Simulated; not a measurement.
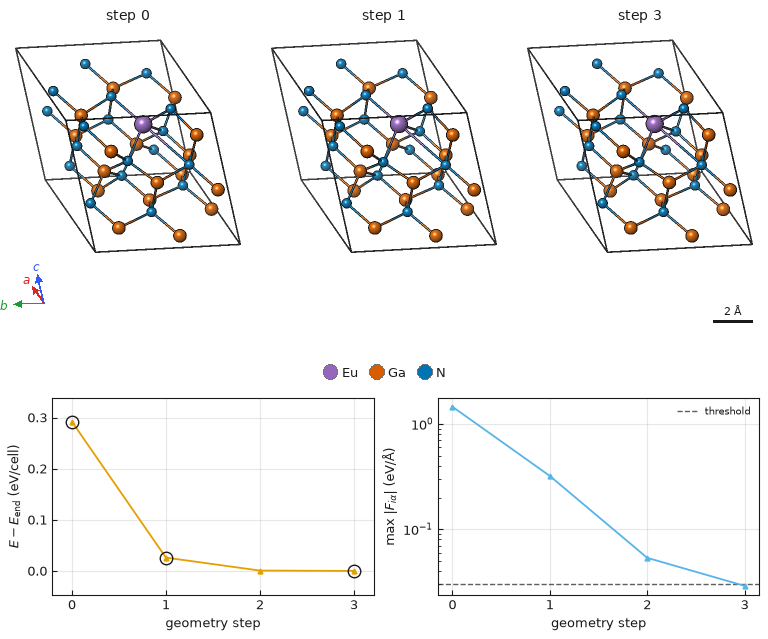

Frames of a relaxation of a defect cell of composition EuGa₁₇N₁₈ (cell charge −1), marked on the history of the run. A ball-and-stick model of the cell of the calculation, seen from a free direction.

Theory: DFT PBE+U, scalar-relativistic, plane waves, PAW. (plane-wave cutoff 420 eV; k-point mesh 2 × 2 × 2; occupations gaussian; smearing width 0.02 eV; mesh shifted by (0.5, 0.5, 0.5); U Eu 6.0 eV; collinear spin; atoms relaxed in a fixed cell; force threshold 0.03 eV/Å; at most 40 steps)

### Describe the path.

Over 3 geometry steps the energy falls by 0.292 eV per cell of the calculation. Largest force component: 1.5 eV/Å at the start, 0.029 eV/Å at the end. The largest move is that of an N atom, 0.12 Å along [1 1 1]. By element the largest moves are N 0.12 Å, Eu 0.03 Å, Ga 0.02 Å. The cell stays as it was. Among the contacts that change: Eu–N 2.238 → 2.326 Å, Eu–N 2.213 → 2.296 Å, Eu–N 3.234 → 3.298 Å, Ga–N 1.927 → 1.896 Å. Among the angles between lasting bonds that change: Eu–N–Ga 103.5° → 100.2°, N–Ga–N 111.8° → 114.9°, Eu–N–Ga 103.4° → 100.5°. Cost: 75 s on 8 threads of Arm Neoverse V1, on a shared host, peak memory 2 GiB. From step 0 to 1: an N atom moves most (0.10 Å), energy −0.266 eV per cell of the calculation. From step 1 to 3: an N atom moves most (0.02 Å), energy −26.1 meV per cell of the calculation.

```tsv
step	E − E(0), meV/atom	largest force component, eV/Å
0	0.00	1.4572
1	-7.39	0.3208
2	-8.09	0.0536
3	-8.11	0.0290
```

Limits of the set-up: the periodic images lie only 7.7 Å apart, so the values are limited by the cell's size; the cell is charged, on a uniform background, and energies carry no finite-size correction.
